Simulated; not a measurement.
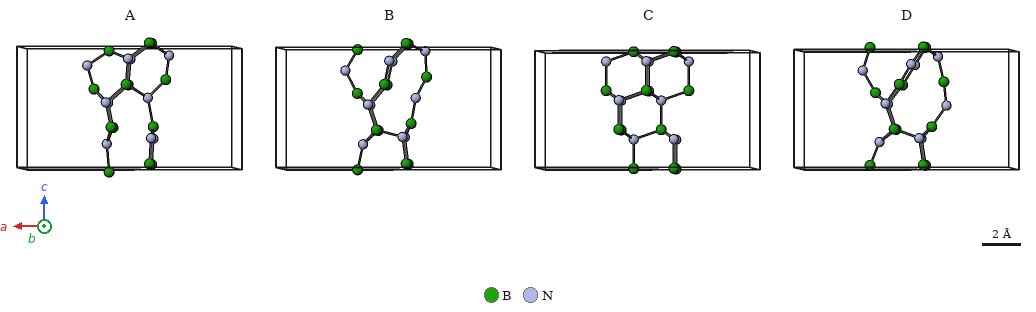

4 geometries from one relaxation of a wire of composition BN, in shuffled order. Style: ball-and-stick. Shown: the cell of the calculation, with the vacuum cut short, from a free direction.

Case: wire along [1 1 1], 20 atoms a period.

Level of theory: DFT PBE, scalar-relativistic, plane waves, PAW. (plane-wave cutoff 420 eV; k-point mesh 1 × 1 × 6; occupations gaussian; smearing width 0.05 eV; collinear spin; cell relaxed at fixed a, b, alpha, beta, gamma; force threshold 0.02 eV/Å; at most 45 steps)

### Order the frames from highest to lowest energy.

C, A, B, D. They are steps 0, 5, 10, 18, at +19.326 eV per cell of the calculation, +7.123 eV per cell of the calculation, +2.026 eV per cell of the calculation relative to the last. Over 17 accepted moves (18 points after the start) the energy falls by 19.326 eV per cell of the calculation. The largest force component goes from 4.6 to 0.012 eV/Å. At 1 point the geometry stayed and the basis and grid were re-selected for the new cell (energy shift of 5.5 meV per cell of the calculation at most each time). An N atom moves most relative to the centre of the atoms: 1.44 Å. By element the largest moves are N 1.44 Å, B 1.23 Å. Along the periodic axis the drawn cell goes c 6.278 → 6.334 Å (+0.9 %). Among the contacts that change: B–N 1.570 → 3.270 Å, B–N 3.005 → 1.451 Å, B–N 1.570 → 2.920 Å, B–B 2.563 → 2.187 Å. New near contacts form, among them: B–N (3.01 → 1.45 Å). Near contacts open, among them: B–N (1.57 → 2.92 Å), B–N (1.57 → 3.27 Å). Among the angles between lasting bonds that change: N–B–N 109.5° → 175.5°, N–B–N 109.5° → 173.1°, N–B–N 109.5° → 166.9°. The program noted that the starting moments weren't kept. The run took 4.4 min on 4 threads of Intel(R) Xeon(R) 6975P-C (Granite Rapids), with other jobs on the host, peak memory 1.9 GiB.
